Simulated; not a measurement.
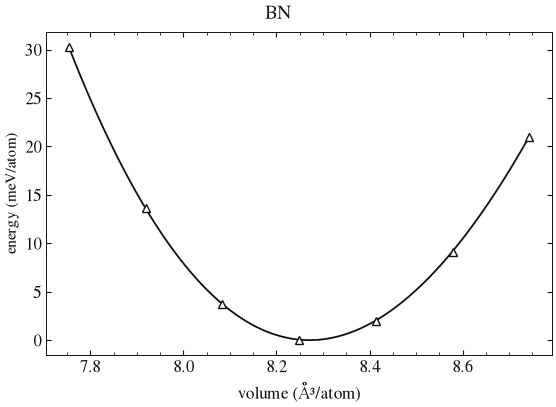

The plot gives the computed energy against volume for BN, space group P1 (No. 1).

The given structure:
```yaml
crystal:
  lattice:
    - [2.50804, 0.00000, 0.00000]
    - [-1.24671, 2.17623, 0.00000]
    - [-0.63067, -1.08812, 3.02254]
  atoms:
    - { symbol: N, position: [0.66851, 0.33238, 0.98500] }
    - { symbol: B, position: [0.97964, 0.98350, 0.00181] }
```

Calculation: plane-wave DFT, no spin polarisation; energies at scaled volumes of the given cell, shape and fractions fixed, counted from the fit's minimum, third-order Birch-Murnaghan fit. Level: r2SCAN.

k mesh 13×13×9; occupations Fermi–Dirac; smearing width 0.05 eV; potentials built-in PAW; wave cutoff 500 eV; density cutoff 2000 eV.

This calculation gives: equilibrium volume 8.27 Å³/atom and bulk modulus 272 GPa.

Now the level changes from r2SCAN to LDA. The second calculation uses wave cutoff 420.0 eV. Predict the effect.

The equilibrium volume falls from 8.27 to 8.13 Å³/atom (−1.7 %) and the bulk modulus hardly changes (272 and 275 GPa).

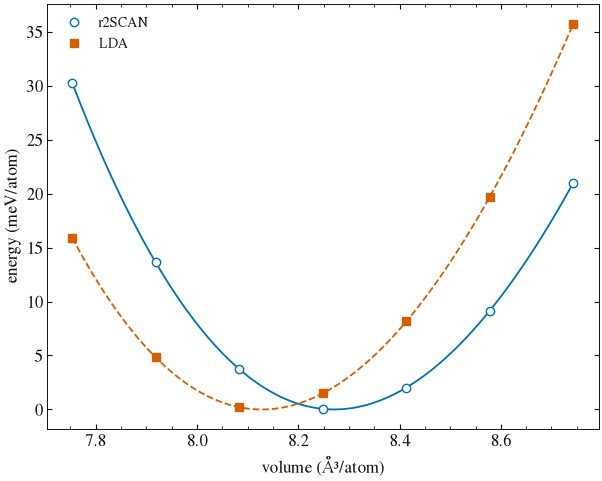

The two results together.

For both, limits of the calculation: the atomic fractions, and in a volume scan the shape, are frozen while scaling, which makes layered, chain and framework solids too stiff.

V0 and the bulk modulus come from third-order Birch–Murnaghan fits.

Wall time of the runs with 2 atoms in the input: LDA single point (7 runs), 7.3 to 16 s each; r2SCAN single point (7 runs), 15 to 27 s each; LDA equation of state, 85 s; r2SCAN equation of state, 2.3 min. They ran on one thread of Intel Xeon at 2.3 GHz. The times give a sense of scale, and aren't a controlled comparison. The hosts were shared, and the program was a development build.
